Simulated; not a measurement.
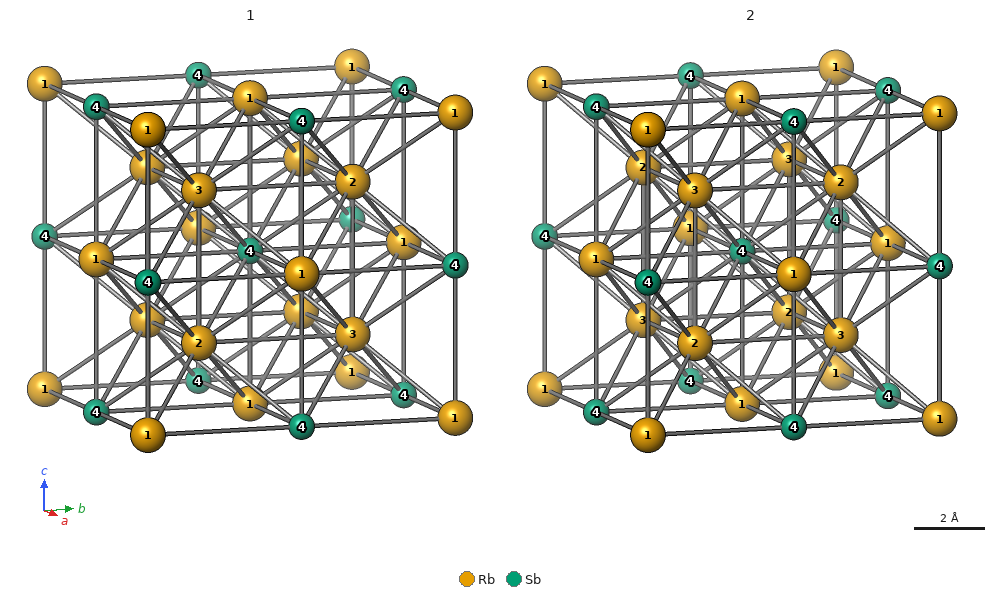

Two geometries of solid Rb3Sb (built on the database structure type) at its r2SCAN-relaxed geometry: one is the relaxed structure, the other was perturbed away from it. Style: ball-and-stick. Shown: the conventional cell (4 times the calculation's cell), slightly off an axis. Lengths and directions refer to the drawn axes.

These are results of DFT, r2SCAN, plane waves, PAW, not measurements. Settings: plane-wave cutoff 500 eV; k-point mesh 6 × 6 × 6; occupations fixed; no spin polarisation.

> Which one is perturbed?

Structure 1 is the perturbed one. The cell is strained by +5.4 % along b and none across it (volume +5.4 %). The atoms were relaxed with r2SCAN under that strain, and this is a single point on that geometry. Among the bonded contacts that change: Rb–Rb 4.418 → 4.418 to 4.657 Å, Rb–Sb 4.418 → 4.418 to 4.657 Å, Rb–Rb 3.826 → 3.896 Å, Rb–Sb 3.826 → 3.896 Å. The space group (tolerance 0.01 Å) goes from Fm-3m (No. 225) to I4/mmm (No. 139). Energy change: +5.2 meV per atom. Pressure: 0.0 GPa before, −0.6 GPa after. The principal stresses (compression positive) are −0.7 GPa along b and −0.5 GPa across it. All forces vanish by symmetry.

Time and hardware: of two timed runs behind this (r2SCAN single point; inputs of 4 atoms), the shorter needed 8.8 s of wall time and the longer 10 s, on 4 threads of Arm Neoverse V1. Launch command: `dft run input.yaml --threads 4 --pin off --max-ram 4608MiB --backend cpu --events-out ev --progress --plain --runs-dir out`. The hosts were shared with other jobs. The program was a development build.
